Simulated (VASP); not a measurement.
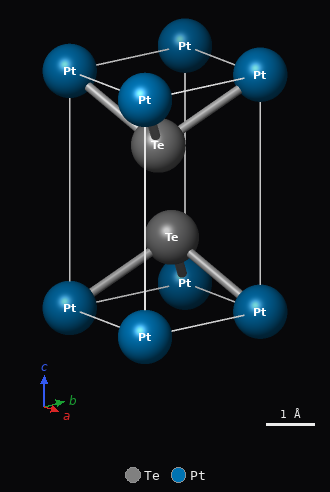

**Figure 1.** The structure as given in the input (ball-and-stick view of the cell of the calculation, seen slightly off an axis). Near neighbours in the crystal (not all of them lie inside the picture): Te has 3 Pt at 2.71 Å; Pt has 6 Te at 2.71 Å.

**Geometry relaxation, with input and output: PtTe2 (part 1 of 2)**

- system: PtTe2 (P-3m1, 3 atoms in the cell)
- method: Kohn-Sham DFT of a periodic cell, PBE with D3(BJ), VASP PAW PBE potentials, recommended, no spin polarisation (VASP 6.6.1)

The structure derives from an entry of the Crystallography Open Database.

**INCAR**
```
ALGO = Normal ; EDIFF = 1E-7
EDIFFG = -0.005 ; ENCUT = 600
GGA = PE ; IBRION = 2
ISIF = 3 ; ISMEAR = 1
IVDW = 12 ; LASPH = True
LCHARG = False ; LREAL = False
LWAVE = False ; NELM = 80
NSW = 90 ; PREC = Accurate
SIGMA = 0.1
```

**KPOINTS**
```
k-points
0
Gamma
  12 12 7
```

**POSCAR**
```
Te2Pt                                   
1.0
    4.0518917390     -0.0000000000     -0.0000000000
   -2.0259458695      3.5090411794      0.0000000000
    0.0000000000     -0.0000000000      5.0731660308
  Te              Pt            
     2     1
Direct
     0.3333333332999970    0.6666666667000030    0.2678628198096872
     0.6666666667000030    0.3333333332999970    0.7321371801903127
     1.0000000000000000    0.0000000000000000    1.0000000000000000
```

Command:
```bash
cat potpaw_PBE.64/Te/POTCAR potpaw_PBE.64/Pt/POTCAR > POTCAR
mpirun -np 1 vasp_std > vasp.out
```

**OSZICAR**
```
N       E                     dE             d eps       ncg     rms          rms(c)
DAV:   1     0.117918392806E+03    0.11792E+03   -0.10214E+04  3360   0.141E+03
DAV:   2    -0.879500854040E+01   -0.12671E+03   -0.12352E+03  4249   0.229E+02
DAV:   3    -0.138137075028E+02   -0.50187E+01   -0.49427E+01  4235   0.476E+01
DAV:   4    -0.138747307544E+02   -0.61023E-01   -0.61014E-01  4241   0.580E+00
DAV:   5    -0.138757106740E+02   -0.97992E-03   -0.97991E-03  4284   0.641E-01    0.132E+01
DAV:   6    -0.136279010737E+02    0.24781E+00   -0.22489E+00  3451   0.138E+01    0.877E+00
DAV:   7    -0.135374539826E+02    0.90447E-01   -0.56858E-01  3437   0.768E+00    0.377E+00
DAV:   8    -0.135147777157E+02    0.22676E-01   -0.72090E-02  3556   0.244E+00    0.938E-01
DAV:   9    -0.135133732339E+02    0.14045E-02   -0.89446E-03  3948   0.856E-01    0.419E-01
DAV:  10    -0.135134264189E+02   -0.53185E-04   -0.13021E-03  3858   0.253E-01    0.835E-02
DAV:  11    -0.135134095531E+02    0.16866E-04   -0.18208E-04  3885   0.109E-01    0.530E-02
DAV:  12    -0.135134131237E+02   -0.35706E-05   -0.10476E-05  3864   0.230E-02    0.397E-02
DAV:  13    -0.135134125282E+02    0.59556E-06   -0.48396E-06  3612   0.170E-02    0.716E-03
DAV:  14    -0.135134120254E+02    0.50279E-06   -0.22102E-06  4158   0.125E-02    0.862E-04
DAV:  15    -0.135134121113E+02   -0.85913E-07   -0.94047E-08  2436   0.230E-03
   1 F= -.15218851E+02 E0= -.15219136E+02  d E =-.152189E+02
       N       E                     dE             d eps       ncg     rms          rms(c)
DAV:   1    -0.135137261474E+02   -0.31412E-03   -0.10931E-03  3402   0.237E-01    0.316E-02
DAV:   2    -0.135137140565E+02    0.12091E-04   -0.71824E-05  3633   0.791E-02    0.164E-02
DAV:   3    -0.135137114284E+02    0.26281E-05   -0.64964E-06  3899   0.252E-02    0.628E-03
DAV:   4    -0.135137104426E+02    0.98575E-06   -0.33146E-06  3864   0.121E-02    0.534E-03
DAV:   5    -0.135137104367E+02    0.58990E-08   -0.20087E-07  2812   0.340E-03
   2 F= -.15218864E+02 E0= -.15219148E+02  d E =-.124067E-04
       N       E                     dE             d eps       ncg     rms          rms(c)
DAV:   1    -0.135142024470E+02   -0.49200E-03   -0.26652E-03  3402   0.371E-01    0.486E-02
DAV:   2    -0.135141727741E+02    0.29673E-04   -0.17808E-04  3577   0.125E-01    0.269E-02
DAV:   3    -0.135141663182E+02    0.64559E-05   -0.15846E-05  3934   0.395E-02    0.101E-02
DAV:   4    -0.135141639902E+02    0.23280E-05   -0.82031E-06  3843   0.190E-02    0.862E-03
DAV:   5    -0.135141639948E+02   -0.46875E-08   -0.50817E-07  3766   0.536E-03
   3 F= -.15218872E+02 E0= -.15219155E+02  d E =-.210159E-04
```

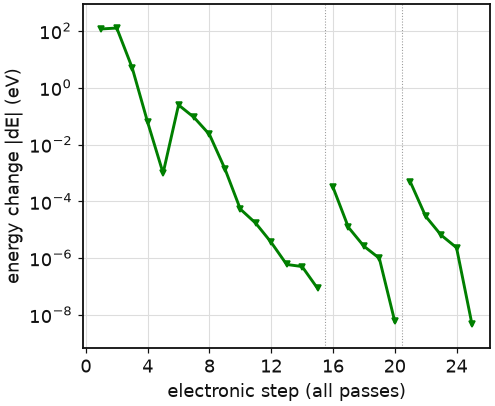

**Figure 2.** Convergence of the self-consistent field: energy change |dE| against the electronic step. Each stretch between dotted lines is the SCF of one geometry step of a relaxation. The 3 ionic steps take 5 to 15 electronic steps each. The density is held fixed in the first few steps, and dE rises again when its update begins.

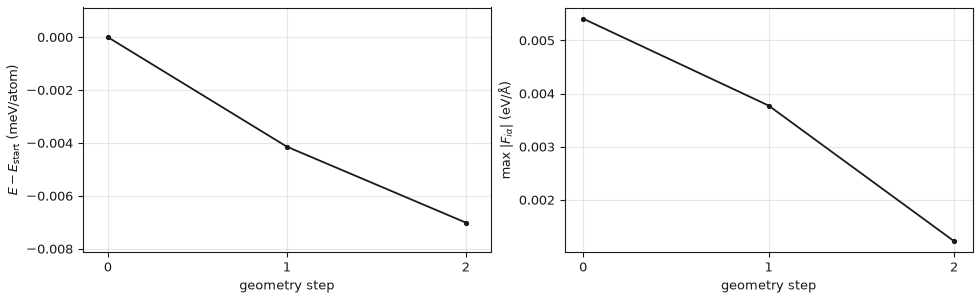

**Figure 3.** Progress of the relaxation, step by step (steps are counted from 0). Over 2 geometry steps the energy falls by next to nothing (0.0 meV per atom). Largest force component: 0.0054 eV/Å at the start, 0.0012 eV/Å at the end. The atoms keep their places relative to the cell (all moves are under 0.005 Å). The space group stays P-3m1 (No. 164).

**Parts of OUTCAR**
```
EDIFF = 1E-7
   EDIFFG = -0.005
   ENCUT = 600
   GGA = PE
   IBRION = 2
   ISIF = 3
   ISMEAR = 1
   IVDW = 12
   LASPH = True
   LREAL = False
   NELM = 80
   NSW = 90
   PREC = Accurate
 IVDW          = 12
 VDW_S6        =  1.00000000  s6, scaling of the dipole-dipole dispersion
 VDW_S8        =  0.78750002  s8, scaling of the dipole-quadrupole dispersion
 VDW_A1        =  0.42890000  a1, scaling of the critical radii
 VDW_A2        =  4.44070005  a2, offset of the critical radii
 VDW_RADIUS    = 50.20216178  two-body interaction cutoff (in Angstroms)
 VDW_CNRADIUS  = 21.16708996  CN, coordination number cutoff (in Angstroms)

 ion  position               nearest neighbor table
   1  0.333  0.667  0.268-   3 2.71   3 2.71   3 2.71   2 3.32   2 3.32   2 3.32   2 3.59   2 3.59
                             2 3.59
   2  0.667  0.333  0.732-   3 2.71   3 2.71   3 2.71   1 3.32   1 3.32   1 3.32   1 3.59   1 3.59
                             1 3.59
   3  0.000  0.000  0.000-   1 2.71   2 2.71   2 2.71   1 2.71   2 2.71   1 2.71

  LATTYP: Found a hexagonal cell.
 ALAT       =     4.0518917390
 C/A-ratio  =     1.2520487608

  Lattice vectors:

 A1 = (   4.0518917390,   0.0000000000,   0.0000000000)
 A2 = (  -2.0259458695,   3.5090411794,   0.0000000000)
 A3 = (   0.0000000000,   0.0000000000,   5.0731660308)

Analysis of symmetry for initial positions (statically):
=====================================================================
 Subroutine PRICEL returns:
 Original cell was already a primitive cell.

 Routine SETGRP: Setting up the symmetry group for a
 hexagonal supercell.

 Subroutine GETGRP returns: Found 12 space group operations
 (whereof 12 operations were pure point group operations)
 out of a pool of 24 trial point group operations.

The static configuration has the point symmetry D_3d.

Analysis of symmetry for dynamics (positions and initial velocities):
=====================================================================
 Subroutine PRICEL returns:
 Original cell was already a primitive cell.

 Routine SETGRP: Setting up the symmetry group for a
 hexagonal supercell.

 Subroutine GETGRP returns: Found 12 space group operations
 (whereof 12 operations were pure point group operations)
 out of a pool of 24 trial point group operations.

The dynamic configuration has the point symmetry D_3d.

 Subroutine INISYM returns: Found 12 space group operations
 (whereof 12 operations are pure point group operations),
 and found     1 'primitive' translations

----------------------------------------------------------------------------------------

                                     Primitive cell

  volume of cell :      72.1316

  direct lattice vectors                    reciprocal lattice vectors
     4.051891739  0.000000000  0.000000000     0.246798302  0.142489066  0.000000000
    -2.025945870  3.509041179  0.000000000     0.000000000  0.284978132  0.000000000
     0.000000000  0.000000000  5.073166031     0.000000000  0.000000000  0.197115567

  length of vectors
     4.051891739  4.051891739  5.073166031     0.284978132  0.284978132  0.197115567

  position of ions in fractional coordinates (direct lattice)
     0.333333333  0.666666667  0.267862820
     0.666666667  0.333333333  0.732137180
     0.000000000  0.000000000  0.000000000

  ion indices of the primitive-cell ions
   primitive index   ion index
                 1           1
                 2           2
                 3           3

----------------------------------------------------------------------------------------

 KPOINTS: k-points

Automatic generation of k-mesh.
 Grid dimensions read from file:
 generate k-points for:   12   12    7

 Generating k-lattice:

  Cartesian coordinates                     Fractional coordinates (reciprocal lattice)
     0.020566525  0.011874089  0.000000000     0.083333333  0.000000000  0.000000000
     0.000000000  0.023748178  0.000000000     0.000000000  0.083333333  0.000000000
     0.000000000  0.000000000  0.028159367     0.000000000  0.000000000  0.142857143

  Length of vectors
     0.023748178  0.023748178  0.028159367

  Shift w.r.t. Gamma in fractional coordinates (k-lattice)
     0.000000000  0.000000000  0.000000000

 Subroutine IBZKPT returns following result:
 ===========================================

 Found    112 irreducible k-points:

 Following reciprocal coordinates:
            Coordinates               Weight
  0.000000  0.000000  0.000000      1.000000
  0.083333  0.000000  0.000000      6.000000
  0.166667  0.000000  0.000000      6.000000
  0.250000  0.000000  0.000000      6.000000
  0.333333  0.000000  0.000000      6.000000
  0.416667  0.000000  0.000000      6.000000
  0.500000  0.000000  0.000000      3.000000
  0.083333  0.083333  0.000000      6.000000
  0.166667  0.083333  0.000000     12.000000
  0.250000  0.083333  0.000000     12.000000
  0.333333  0.083333  0.000000     12.000000
  0.416667  0.083333  0.000000     12.000000
  0.166667  0.166667  0.000000      6.000000
  0.250000  0.166667  0.000000     12.000000
  0.333333  0.166667  0.000000     12.000000
  0.416667  0.166667  0.000000      6.000000
  0.250000  0.250000  0.000000      6.000000
  0.333333  0.250000  0.000000     12.000000
  0.333333  0.333333  0.000000      2.000000
  0.000000  0.000000  0.142857      2.000000
  0.083333  0.000000  0.142857      6.000000
  0.000000  0.083333  0.142857      6.000000
  0.166667  0.000000  0.142857      6.000000
  0.000000  0.166667  0.142857      6.000000
 [... further k-points ...]
   k-points           NKPTS =    112   k-points in BZ     NKDIM =    112   number of bands    NBANDS=     15
   number of dos      NEDOS =    301   number of ions     NIONS =      3
   total plane-waves  NPLWV =  43008
   dimension x,y,z NGX =    32 NGY =   32 NGZ =   42
   dimension x,y,z NGXF=    64 NGYF=   64 NGZF=   84
   ions per type =               2   1
   NGX,Y,Z   is equivalent  to a cutoff of  13.13, 13.13, 13.76 a.u.
   NGXF,Y,Z  is equivalent  to a cutoff of  26.26, 26.26, 27.53 a.u.
 SYSTEM =  unknown system
   PREC   = accura    normal or accurate (medium, high low for compatibility)
   ISTART =      0    job   : 0-new  1-cont  2-samecut
   ICHARG =      2    charge: 1-file 2-atom 10-const
   ISPIN  =      1    spin polarized calculation?
   LNONCOLLINEAR =      F non collinear calculations
   LSORBIT =      F    spin-orbit coupling
   LASPH  =      T    aspherical Exc in radial PAW
   ENCUT  =  600.0 eV  44.10 Ry    6.64 a.u.   8.09  8.09 10.13*2*pi/ulx,y,z
   NELM   =     80;   NELMIN=  2; NELMDL= -5     # of ELM steps
   EDIFF  = 0.1E-06   stopping-criterion for ELM
   LREAL  =      F    real-space projection
   EDIFFG = -.5E-02   stopping-criterion for IOM
   NSW    =     90    number of steps for IOM
   IBRION =      2    ionic relax: 0-MD 1-quasi-New 2-CG
   NFREE  =      1    steps in history (QN), initial steepest desc. (CG)
   ISIF   =      3    stress and relaxation
   ISYM   =      2    0-nonsym 1-usesym 2-fastsym
   POTIM  = 0.5000    time-step for ionic-motion
   TEBEG  =    0.0;   TEEND  =   0.0 temperature during run
   PSTRESS=    0.0 pullay stress
   NELECT =      22.0000    total number of electrons
   NUPDOWN=      -1.0000    fix difference up-down
   EMIN   =  10.00;   EMAX   =-10.00  energy-range for DOS
   EFERMI =   0.00;   METHOD = LEGACY
   ISMEAR =     1;   SIGMA  =   0.10  broadening in eV -4-tet -1-fermi 0-gaus
   EFERMI_NEDOS =   21; number of points for ismear=-14 and -15
   IALGO  =     38    algorithm
   IMIX   =      4    mixing-type and parameters
     AMIX     =   0.40;   BMIX     =  1.00
     AMIX_MAG =   1.60;   BMIX_MAG =  1.00
  volume/ion in A,a.u.               =      24.04       162.26
  Fermi-wavevector in a.u.,A,eV,Ry     =   1.101981  2.082441 16.522387  1.214361
  Thomas-Fermi vector in A             =   2.238416
   LORBIT       =      0    0 simple, 1 ext, 2 COOP (PROOUT), +10 PAW based schemes
   GGA     = PE    functional components
   LHFCALC =     F    Hartree Fock is set to
   AEXX    =    0.0000 exact exchange contribution
   IVDW    =    12    specifies the selected vdW correction
   LEPSILON=     F    determine dielectric tensor
   LRPA    =     F    only Hartree local field effects (RPA)
 conjugate gradient relaxation of ions
 non-spin polarized calculation
 Methfessel and Paxton  Order N= 1 SIGMA  =   0.10
  energy-cutoff  :      600.00
  volume of cell :       72.13
 maximum number of plane-waves:      2424
   NGX = 17   NGY = 17   NGZ = 21

--------------------------------------- Ionic step        1  -------------------------------------------

 number of electron      21.9999998 magnetization
```

Cost: the PBE+D3(BJ) cell relaxation behind this (3 atoms in its input) needed 1.9 min (wall time) on one MPI rank of Intel Xeon Platinum 8488C (Sapphire Rapids). The host was shared with other jobs.
